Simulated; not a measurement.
# Band-structure calculation of TlBr (part 2 of 2)

The same run, continued: TlBr (Pm-3m, 2 atoms in the cell); DFT, HSE06 with spin-orbit coupling, plane waves, PAW; cutoff 420 eV, 4×4×4 k-mesh, fixed occupations. The structure derives from an entry of the Crystallography Open Database. The geometry comes from this level: r2scan-rvv10.

Geometry of the input (Å; fractional positions):
```
3.9462  0.0000  0.0000
0.0000  3.9462  0.0000
0.0000  0.0000  3.9462
Tl 0.0000  0.0000  0.0000
Br 0.5000  0.5000  0.5000
```

Output, continued
```
  k-point 1: bands = ["-10.1260", "-10.1260", "-7.7373", "-7.7373", "-7.7243", "-7.7243", "-5.5364", "-5.5364", "-5.5060", "-5.5060", "-5.4354", "-5.4354", "-0.5616", "-0.5616", "3.2366", "3.2366", "3.7295", "3.7295", "3.9849", "3.9849", "9.6088", "9.6088", "11.9494", "11.9494", "13.0148", "13.0148", "13.1650", "13.1650"]
  k-point 2: bands = ["-9.9760", "-9.9760", "-7.7396", "-7.7396", "-7.7162", "-7.7162", "-5.5442", "-5.5442", "-5.4800", "-5.4800", "-5.4538", "-5.4538", "-1.1685", "-1.1685", "3.5927", "3.5927", "4.0236", "4.0236", "5.0647", "5.0647", "7.3180", "7.3180", "11.0878", "11.0878", "12.1209", "12.1209", "13.8002", "13.8002"]
  k-point 9: bands = ["-9.6065", "-9.6065", "-7.7229", "-7.7229", "-7.7229", "-7.7229", "-5.5973", "-5.5973", "-5.4326", "-5.4326", "-5.4326", "-5.4326", "2.2914", "2.2914", "2.3112", "2.3112", "2.6986", "2.6986", "2.6986", "2.6986", "6.8403", "6.8403", "8.0419", "8.0419", "8.0419", "8.0419", "18.9979", "18.9979"]
```

File rho_z.tsv
```
# z_ang	rho[e/angstrom^3]	m_x[e/angstrom^3]	m_y[e/angstrom^3]	m_z[e/angstrom^3]	m_norm[e/angstrom^3]
# format = dft-planar-average/11
# lattice	3.946193698	0.000000000	0.000000000
# lattice	0.000000000	3.946193698	0.000000000
# lattice	0.000000000	0.000000000	3.946193698
# sites	2
# site	81	0.000000000	0.000000000	0.000000000
# site	35	1.973096849	1.973096849	1.973096849
0.000000	6.707497e-1	0.000000e0	0.000000e0	0.000000e0	0.000000e0
0.146155	6.347241e-1	0.000000e0	0.000000e0	0.000000e0	0.000000e0
0.292311	5.432883e-1	0.000000e0	0.000000e0	0.000000e0	0.000000e0
0.438466	4.301694e-1	0.000000e0	0.000000e0	0.000000e0	0.000000e0
0.584621	3.238222e-1	0.000000e0	0.000000e0	0.000000e0	0.000000e0
0.730777	2.428418e-1	0.000000e0	0.000000e0	0.000000e0	0.000000e0
0.876932	1.963102e-1	0.000000e0	0.000000e0	0.000000e0	0.000000e0
1.023087	1.835253e-1	0.000000e0	0.000000e0	0.000000e0	0.000000e0
1.169243	1.978092e-1	0.000000e0	0.000000e0	0.000000e0	0.000000e0
1.315398	2.272013e-1	0.000000e0	0.000000e0	0.000000e0	0.000000e0
1.461553	2.555739e-1	0.000000e0	0.000000e0	0.000000e0	0.000000e0
1.607709	2.716527e-1	0.000000e0	0.000000e0	0.000000e0	0.000000e0
1.753864	2.758844e-1	0.000000e0	0.000000e0	0.000000e0	0.000000e0
1.900019	2.755039e-1	0.000000e0	0.000000e0	0.000000e0	0.000000e0
2.046175	2.755039e-1	0.000000e0	0.000000e0	0.000000e0	0.000000e0
2.192330	2.758844e-1	0.000000e0	0.000000e0	0.000000e0	0.000000e0
2.338485	2.716527e-1	0.000000e0	0.000000e0	0.000000e0	0.000000e0
2.484640	2.555739e-1	0.000000e0	0.000000e0	0.000000e0	0.000000e0
2.630796	2.272013e-1	0.000000e0	0.000000e0	0.000000e0	0.000000e0
2.776951	1.978092e-1	0.000000e0	0.000000e0	0.000000e0	0.000000e0
2.923106	1.835253e-1	0.000000e0	0.000000e0	0.000000e0	0.000000e0
3.069262	1.963102e-1	0.000000e0	0.000000e0	0.000000e0	0.000000e0
3.215417	2.428418e-1	0.000000e0	0.000000e0	0.000000e0	0.000000e0
3.361572	3.238222e-1	0.000000e0	0.000000e0	0.000000e0	0.000000e0
3.507728	4.301694e-1	0.000000e0	0.000000e0	0.000000e0	0.000000e0
3.653883	5.432883e-1	0.000000e0	0.000000e0	0.000000e0	0.000000e0
3.800038	6.347241e-1	0.000000e0	0.000000e0	0.000000e0	0.000000e0
```

File v_z.tsv
```
# z_ang	v_es[eV]	v_tot[eV]	b_x[eV]	b_y[eV]	b_z[eV]
# format = dft-planar-average/11
# xc	hse06
# density_cutoff_ev	1680
# datasets	Tl=:simpson_from_first_knot:soft:fock:shift=0	Br=:simpson_from_first_knot:soft:fock:shift=0
# lattice	3.946193698	0.000000000	0.000000000
# lattice	0.000000000	3.946193698	0.000000000
# lattice	0.000000000	0.000000000	3.946193698
# sites	2
# site	81	0.000000000	0.000000000	0.000000000
# site	35	1.973096849	1.973096849	1.973096849
0.000000	-1.212166e-1	-8.529569e0	0.000000e0	0.000000e0	0.000000e0
0.146155	6.571593e-2	-8.184138e0	0.000000e0	0.000000e0	0.000000e0
0.292311	6.539760e-1	-7.380000e0	0.000000e0	0.000000e0	0.000000e0
0.438466	1.690050e0	-6.144900e0	0.000000e0	0.000000e0	0.000000e0
0.584621	3.156002e0	-4.416910e0	0.000000e0	0.000000e0	0.000000e0
0.730777	4.852758e0	-2.482788e0	0.000000e0	0.000000e0	0.000000e0
0.876932	6.330778e0	-8.395839e-1	0.000000e0	0.000000e0	0.000000e0
1.023087	7.110042e0	-8.306804e-4	0.000000e0	0.000000e0	0.000000e0
1.169243	6.863793e0	-2.935599e-1	0.000000e0	0.000000e0	0.000000e0
1.315398	5.604916e0	-1.678973e0	0.000000e0	0.000000e0	0.000000e0
1.461553	3.805802e0	-3.697585e0	0.000000e0	0.000000e0	0.000000e0
1.607709	2.091866e0	-5.727577e0	0.000000e0	0.000000e0	0.000000e0
1.753864	8.457917e-1	-7.320019e0	0.000000e0	0.000000e0	0.000000e0
1.900019	2.045531e-1	-8.264138e0	0.000000e0	0.000000e0	0.000000e0
2.046175	2.045531e-1	-8.264138e0	0.000000e0	0.000000e0	0.000000e0
2.192330	8.457917e-1	-7.320019e0	0.000000e0	0.000000e0	0.000000e0
2.338485	2.091866e0	-5.727577e0	0.000000e0	0.000000e0	0.000000e0
2.484640	3.805802e0	-3.697585e0	0.000000e0	0.000000e0	0.000000e0
2.630796	5.604916e0	-1.678973e0	0.000000e0	0.000000e0	0.000000e0
2.776951	6.863793e0	-2.935599e-1	0.000000e0	0.000000e0	0.000000e0
2.923106	7.110042e0	-8.306804e-4	0.000000e0	0.000000e0	0.000000e0
3.069262	6.330778e0	-8.395839e-1	0.000000e0	0.000000e0	0.000000e0
3.215417	4.852758e0	-2.482788e0	0.000000e0	0.000000e0	0.000000e0
3.361572	3.156002e0	-4.416910e0	0.000000e0	0.000000e0	0.000000e0
3.507728	1.690050e0	-6.144900e0	0.000000e0	0.000000e0	0.000000e0
3.653883	6.539760e-1	-7.380000e0	0.000000e0	0.000000e0	0.000000e0
3.800038	6.571593e-2	-8.184138e0	0.000000e0	0.000000e0	0.000000e0
```

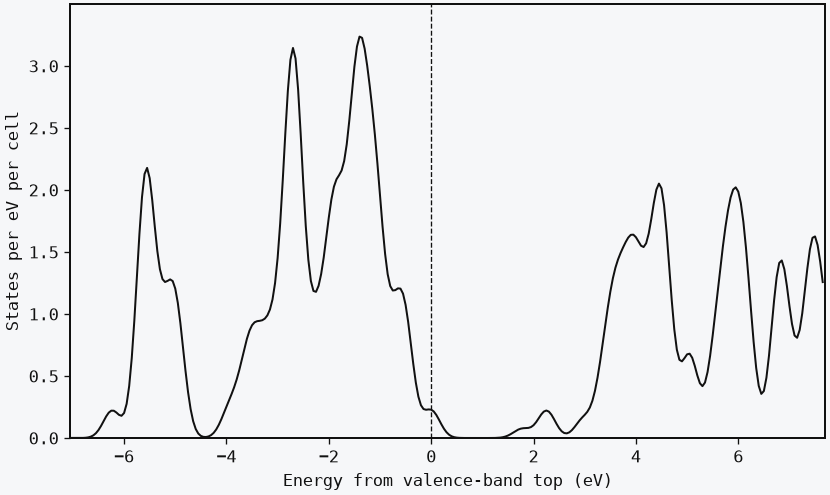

Density of states (the curve is built from the levels of the k mesh with Gaussians 0.4 eV wide, which also blur the band edges), with energies from the valence-band top. There is a gap of 1.78 eV on the k-point mesh. Small ripples come from the finite k-point mesh.

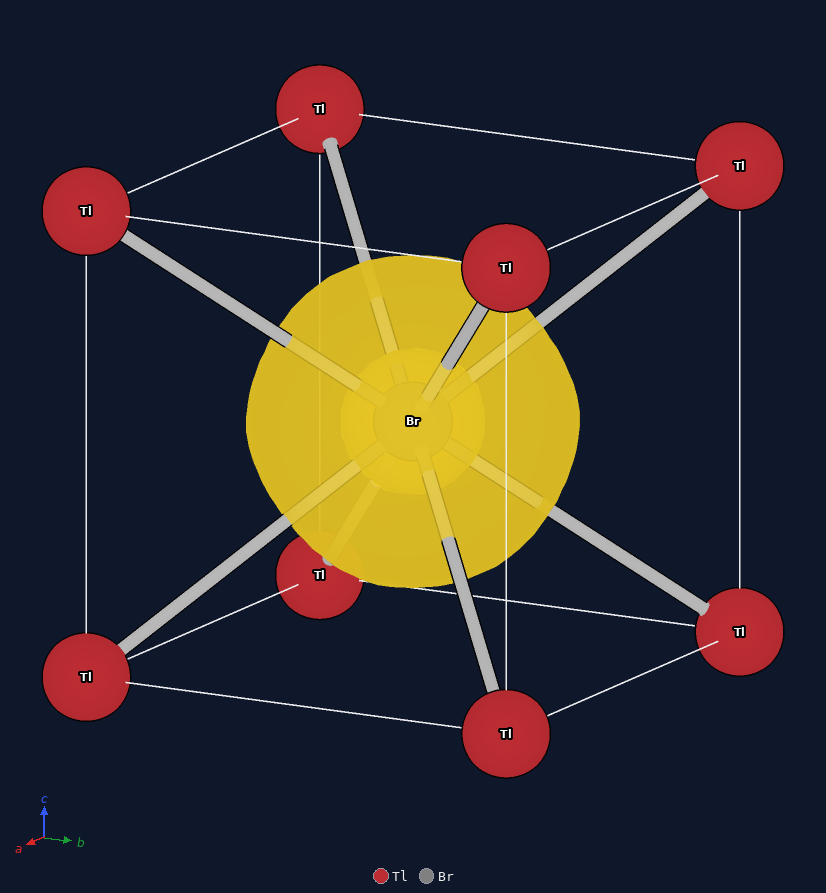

Isosurface of the ELF at 0.65 (yellow), seen at an oblique angle. Core shells and regions of very low density are left out. Sticks mark near contacts. The outline is the cell set on symmetry axes. In a PAW calculation such maps are meaningful between the atoms, not at the nuclei.

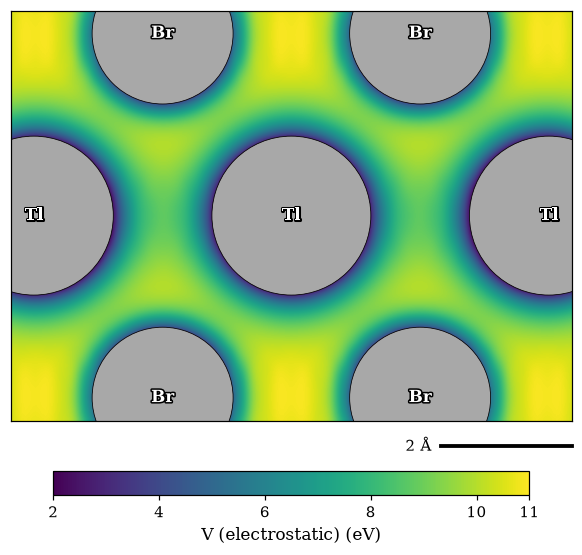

Electrostatic potential energy of an electron on the (101̄) plane of the conventional cell. Grey discs, where drawn, cover atomic cores. The section cuts through Tl and Br sites. Outside the cores the potential energy rises away from the atoms and is highest about 1.8 Å from the nearest atoms; outside the discs it spans about 8 eV, and its zero is arbitrary.

The run behind this (2 atoms in its input) took 73 s on 2 threads (processor not recorded). The command was `dft run input.yaml --threads 2 --pin off --max-ram 2211MiB --backend cpu --events-out ev --progress --plain --runs-dir out`. The program was a development build.
